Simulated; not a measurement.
## Single-point calculation, with input and output: YbCd2Sb2 (charge +10) (part 2 of 2)

YbCd2Sb2 (defect cell, 20 atoms in the cell, total charge +10); DFT, PBEsol, plane waves, PAW, no spin polarisation; cutoff 420 eV, 3×3×3 k-mesh, Gaussian smearing of 0.05 eV. The structure derives from a Materials Project entry. Some settings of this run were made unusual or wrong on purpose.

Geometry of the input (Å; fractional positions):
```
-4.6412  0.0000  -7.3193
-4.6412  0.0000  7.3193
4.6412  8.0388  0.0000
Yb 0.4843  0.8270  0.3080
Cd 0.9854  0.3711  0.3529
Cd 0.4882  0.8650  0.8301
Cd 0.9684  0.3454  0.8301
Cd 0.0130  0.6354  0.1706
Cd 0.5385  0.1611  0.1707
Cd 0.0145  0.6677  0.6792
Cd 0.5199  0.1357  0.6524
Sb 0.2834  0.0400  0.3203
Sb 0.7738  0.5707  0.3411
Sb 0.3011  0.0795  0.8408
Sb 0.7645  0.5431  0.8409
Sb 0.2009  0.4190  0.1576
Sb 0.7419  0.9602  0.1577
Sb 0.2239  0.4643  0.6849
Sb 0.7231  0.9371  0.6568
Cd 0.4965  0.5176  0.0107
Yb 0.0012  -0.0134  -0.0155
Yb 0.4875  0.4846  0.5037
Yb 0.0225  0.0196  0.5038
```

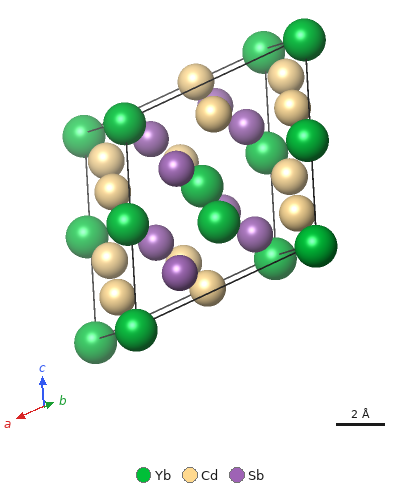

**Figure 1.** The structure (spheres-only view of the cell of the calculation, seen at an oblique angle). An atom can appear more than once, as a periodic image.

Output, continued
```
  k-point 0: bands = ["-91.2358", "-91.1868", "-91.1580", "-91.0730", "-91.0723", "-91.0683", "-91.0682", "-91.0595", "-52.3354", "-52.3335", "-52.3286", "-52.2958", "-52.2806", "-52.2789", "-52.2663", "-52.2525", "-52.2459", "-52.1789", "-52.1781", "-52.1731", "-52.1729", "-52.1686", "-52.1682", "-52.1674", "-52.1670", "-52.1642", "-52.1599", "-52.1593", "-52.1563", "-52.1560", "-52.1530", "-52.1449", "-40.8078", "-40.8075", "-40.7156", "-40.7078", "-17.6635", "-17.6526", "-17.6148", "-17.6052",
      "-17.5973", "-17.5965", "-17.5953", "-17.5936", "-17.5743", "-17.5737", "-17.5713", "-17.5676", "-17.5600", "-17.5563", "-17.5549", "-17.5359", "-17.5337", "-17.5332", "-17.5089", "-17.5083", "-17.4638", "-17.4633", "-17.4463", "-17.4457", "-17.3917", "-17.3897", "-17.3699", "-17.3677", "-17.3416", "-17.3414", "-17.2415", "-17.2279", "-17.2144", "-17.2036", "-17.1889", "-17.1766", "-17.1718", "-17.1678", "-17.1593", "-17.1579", "-13.0489", "-13.0347", "-13.0307", "-13.0248",
      "-13.0247", "-13.0062", "-12.9584", "-12.9490", "-12.9160", "-12.9140", "-12.9102", "-12.8874", "0.8401", "1.4002", "1.4483", "1.4775", "1.5751", "1.6275", "1.6886", "1.7742", "2.6093", "2.6183", "2.6604", "2.6837", "2.6971", "2.7170", "2.7518", "2.7585", "2.7804", "2.8152", "2.8333", "2.8424", "2.8546", "2.8570", "2.8593", "2.8679", "2.8774", "2.9019", "2.9021", "2.9120", "2.9254", "2.9401", "2.9498", "2.9798",
      "2.9859", "3.0094", "3.0429", "3.0680", "3.0881", "3.0932", "3.1605", "3.1951", "3.2423", "3.2896", "3.4062", "3.4214", "3.4845", "3.6036", "3.6099", "3.6754", "6.0778", "6.5624", "6.6013", "6.7654", "6.8519", "7.1684", "7.8271", "8.4475", "8.9568", "9.3164", "9.4138", "9.4158", "9.6040", "9.6411", "9.7558", "9.8310", "9.8397", "9.8740", "9.9014", "9.9118", "9.9197", "9.9200", "9.9808", "9.9822",
      "9.9844", "9.9859", "9.9936", "9.9981", "10.0004", "10.0065", "10.0148", "10.0179", "10.0216", "10.0236", "10.0336", "10.0441", "10.0451", "10.0479", "10.0612", "10.0751", "10.0770", "10.0962", "10.1697", "10.1731", "10.2624", "10.3564", "10.4120", "10.4786", "10.5888", "10.7610", "11.3460", "11.3784", "11.4139", "12.1181", "12.2955", "12.5410", "12.6279", "12.6905", "12.8506", "13.2609", "13.2931", "13.4401", "13.4863", "13.6577",
      "14.1584", "14.2789", "14.4367", "14.4706", "14.5696", "14.7766", "14.8280", "15.2045", "15.2802", "15.4136", "15.4498", "15.5289", "15.5421", "15.7842", "15.9819", "16.2761", "16.3532", "16.4616", "16.6211", "16.7103"]
  k-point 1: bands = ["-91.2358", "-91.1868", "-91.1580", "-91.0730", "-91.0723", "-91.0683", "-91.0682", "-91.0595", "-52.3354", "-52.3335", "-52.3286", "-52.2958", "-52.2806", "-52.2789", "-52.2663", "-52.2525", "-52.2459", "-52.1789", "-52.1781", "-52.1731", "-52.1729", "-52.1686", "-52.1682", "-52.1674", "-52.1670", "-52.1642", "-52.1599", "-52.1593", "-52.1563", "-52.1560", "-52.1530", "-52.1449", "-40.8078", "-40.8075", "-40.7156", "-40.7078", "-17.6635", "-17.6526", "-17.6148", "-17.6052",
      "-17.5973", "-17.5965", "-17.5953", "-17.5936", "-17.5743", "-17.5737", "-17.5713", "-17.5676", "-17.5600", "-17.5563", "-17.5549", "-17.5359", "-17.5337", "-17.5332", "-17.5089", "-17.5083", "-17.4638", "-17.4633", "-17.4463", "-17.4457", "-17.3917", "-17.3897", "-17.3699", "-17.3677", "-17.3416", "-17.3414", "-17.2415", "-17.2279", "-17.2144", "-17.2036", "-17.1889", "-17.1766", "-17.1720", "-17.1678", "-17.1593", "-17.1579", "-13.0489", "-13.0345", "-13.0305", "-13.0248",
      "-13.0236", "-13.0058", "-12.9582", "-12.9488", "-12.9165", "-12.9143", "-12.9110", "-12.8881", "0.9876", "1.2913", "1.4259", "1.4843", "1.5624", "1.6224", "1.7010", "1.7663", "2.6092", "2.6194", "2.6586", "2.6634", "2.7132", "2.7312", "2.7524", "2.7547", "2.7717", "2.8031", "2.8234", "2.8254", "2.8488", "2.8660", "2.8711", "2.8780", "2.8870", "2.9004", "2.9099", "2.9187", "2.9406", "2.9421", "2.9647", "2.9777",
      "2.9888", "3.0028", "3.0491", "3.0599", "3.0761", "3.0927", "3.0935", "3.1382", "3.1820", "3.2344", "3.4066", "3.4083", "3.4697", "3.5847", "3.5980", "3.7261", "6.3972", "6.8350", "6.8555", "6.9847", "7.0721", "7.3516", "7.7880", "8.2863", "8.7400", "8.9193", "9.0409", "9.1552", "9.1608", "9.5103", "9.6317", "9.7641", "9.7888", "9.8141", "9.8418", "9.8834", "9.8960", "9.9391", "9.9397", "9.9727",
      "9.9823", "9.9931", "9.9962", "9.9992", "10.0021", "10.0028", "10.0084", "10.0180", "10.0213", "10.0283", "10.0289", "10.0330", "10.0375", "10.0389", "10.0654", "10.0676", "10.0763", "10.0784", "10.1206", "10.1243", "10.1774", "10.2383", "10.2712", "10.3281", "10.4445", "10.6555", "11.1410", "11.2679", "11.6570", "12.6022", "12.6746", "12.7699", "13.0756", "13.2487", "13.4164", "13.4953", "13.6003", "13.8291", "14.0360", "14.1326",
      "14.3409", "14.3857", "14.5577", "14.6203", "14.7026", "14.7888", "14.9055", "14.9750", "15.0355", "15.0740", "15.4265", "15.4732", "15.6505", "15.7900", "15.8278", "16.1227", "16.3185", "16.4828", "16.5190", "16.7083"]
  k-point 2: bands = ["-91.2358", "-91.1868", "-91.1580", "-91.0730", "-91.0723", "-91.0683", "-91.0682", "-91.0595", "-52.3354", "-52.3335", "-52.3286", "-52.2958", "-52.2806", "-52.2789", "-52.2663", "-52.2525", "-52.2459", "-52.1789", "-52.1781", "-52.1731", "-52.1729", "-52.1686", "-52.1682", "-52.1674", "-52.1670", "-52.1642", "-52.1599", "-52.1593", "-52.1563", "-52.1560", "-52.1530", "-52.1449", "-40.8078", "-40.8075", "-40.7156", "-40.7078", "-17.6635", "-17.6526", "-17.6148", "-17.6052",
      "-17.5973", "-17.5965", "-17.5953", "-17.5937", "-17.5742", "-17.5737", "-17.5714", "-17.5676", "-17.5600", "-17.5562", "-17.5550", "-17.5359", "-17.5339", "-17.5329", "-17.5089", "-17.5083", "-17.4639", "-17.4632", "-17.4463", "-17.4458", "-17.3921", "-17.3894", "-17.3698", "-17.3678", "-17.3419", "-17.3411", "-17.2414", "-17.2279", "-17.2144", "-17.2037", "-17.1889", "-17.1766", "-17.1719", "-17.1678", "-17.1593", "-17.1579", "-13.0442", "-13.0351", "-13.0312", "-13.0260",
      "-13.0213", "-13.0111", "-12.9581", "-12.9501", "-12.9156", "-12.9140", "-12.9108", "-12.8879", "1.0280", "1.3663", "1.4094", "1.4633", "1.5407", "1.5931", "1.7003", "1.7573", "2.6086", "2.6207", "2.6650", "2.6900", "2.7147", "2.7311", "2.7515", "2.7606", "2.7882", "2.7995", "2.8149", "2.8299", "2.8481", "2.8510", "2.8601", "2.8711", "2.8852", "2.8922", "2.8945", "2.9124", "2.9308", "2.9609", "2.9720", "2.9813",
      "2.9913", "3.0160", "3.0445", "3.0639", "3.0761", "3.1106", "3.1424", "3.1702", "3.1795", "3.2239", "3.2808", "3.3616", "3.4449", "3.4736", "3.5993", "3.7593", "6.4895", "6.7662", "7.0115", "7.1088", "7.2245", "7.4989", "7.9081", "8.3586", "8.6314", "8.7845", "8.9736", "9.1594", "9.2754", "9.3947", "9.5435", "9.6160", "9.6720", "9.7944", "9.8599", "9.8672", "9.8923", "9.9285", "9.9443", "9.9546",
      "9.9804", "9.9871", "9.9898", "9.9977", "10.0025", "10.0063", "10.0106", "10.0142", "10.0206", "10.0243", "10.0310", "10.0338", "10.0362", "10.0395", "10.0480", "10.0661", "10.0686", "10.0756", "10.0813", "10.0955", "10.1126", "10.1410", "10.2106", "10.3634", "10.5419", "10.7160", "11.1030", "11.2125", "11.6126", "12.6129", "12.7401", "12.9690", "13.1074", "13.1942", "13.2330", "13.3940", "13.5092", "13.7424", "13.9296", "14.0916",
      "14.2079", "14.3382", "14.4099", "14.5825", "14.7409", "14.8485", "14.9238", "14.9904", "15.1212", "15.3272", "15.4223", "15.4753", "15.6297", "15.7714", "16.1032", "16.2222", "16.3985", "16.5534", "16.6059", "16.8136"]
  k-point 13: bands = ["-91.2358", "-91.1868", "-91.1580", "-91.0730", "-91.0723", "-91.0683", "-91.0682", "-91.0595", "-52.3354", "-52.3335", "-52.3286", "-52.2958", "-52.2806", "-52.2789", "-52.2663", "-52.2525", "-52.2459", "-52.1789", "-52.1781", "-52.1731", "-52.1729", "-52.1686", "-52.1682", "-52.1674", "-52.1670", "-52.1642", "-52.1599", "-52.1593", "-52.1563", "-52.1560", "-52.1530", "-52.1449", "-40.8078", "-40.8075", "-40.7156", "-40.7078", "-17.6635", "-17.6526", "-17.6148", "-17.6052",
      "-17.5973", "-17.5965", "-17.5953", "-17.5937", "-17.5743", "-17.5736", "-17.5714", "-17.5676", "-17.5600", "-17.5563", "-17.5549", "-17.5359", "-17.5336", "-17.5332", "-17.5089", "-17.5083", "-17.4638", "-17.4633", "-17.4463", "-17.4457", "-17.3917", "-17.3897", "-17.3699", "-17.3677", "-17.3416", "-17.3414", "-17.2415", "-17.2279", "-17.2144", "-17.2036", "-17.1889", "-17.1766", "-17.1719", "-17.1678", "-17.1593", "-17.1579", "-13.0488", "-13.0345", "-13.0299", "-13.0247",
      "-13.0237", "-13.0054", "-12.9580", "-12.9493", "-12.9168", "-12.9146", "-12.9110", "-12.8884", "1.1314", "1.3401", "1.4005", "1.4576", "1.5252", "1.6045", "1.6821", "1.7369", "2.6119", "2.6172", "2.6581", "2.6885", "2.7066", "2.7473", "2.7605", "2.7693", "2.7787", "2.8018", "2.8074", "2.8154", "2.8404", "2.8515", "2.8618", "2.8778", "2.8790", "2.8871", "2.9006", "2.9250", "2.9327", "2.9478", "2.9641", "2.9832",
      "2.9960", "3.0109", "3.0463", "3.0655", "3.0772", "3.0916", "3.1093", "3.1393", "3.1838", "3.2308", "3.2384", "3.3399", "3.4167", "3.4589", "3.6554", "3.7590", "6.5630", "6.9448", "7.0594", "7.3054", "7.3868", "7.4900", "7.9434", "8.4479", "8.6050", "8.6825", "8.7602", "9.0297", "9.1160", "9.3503", "9.5794", "9.6071", "9.7748", "9.7840", "9.8522", "9.8696", "9.8884", "9.9013", "9.9273", "9.9757",
      "9.9813", "9.9935", "10.0024", "10.0030", "10.0075", "10.0111", "10.0152", "10.0229", "10.0233", "10.0255", "10.0291", "10.0322", "10.0360", "10.0404", "10.0473", "10.0554", "10.0639", "10.0721", "10.0790", "10.0878", "10.1407", "10.2020", "10.2249", "10.4137", "10.5407", "10.6389", "10.7268", "10.7274", "11.3349", "12.6086", "12.8697", "13.0061", "13.0943", "13.2371", "13.3561", "13.5332", "13.7075", "13.8973", "13.9442", "14.0711",
      "14.1870", "14.4981", "14.5157", "14.6618", "14.7336", "14.8022", "14.9950", "15.1945", "15.3616", "15.3847", "15.5739", "15.6782", "15.7966", "15.8321", "16.0402", "16.1483", "16.2669", "16.4633", "16.5841", "16.7115"]
```

What the run reported

- outcome: converged
- electrons treated: 366
- free energy: −171558.2434 eV
- Fermi energy: 10.250 eV
- gap on the k-point mesh: none (metallic)
- largest force (length of the vector): 0.641 eV/Å
- wall time: 82 s (CPU time 11 min)
- peak memory: 4.7 GiB

What went wrong

A setting was made wrong on purpose: a charge that the system can't hold (`total_charge`). So large a charge makes the cell unphysical, and its energy depends on the uniform background. The program still converged; that alone doesn't make its numbers results for the intended system. The cell is charged and computed with a neutralising background, so its energy and pressure depend on the cell and aren't those of a real crystal.

Hardware used: 8 threads of Arm Neoverse V2. The host was shared, and the program was a development build.
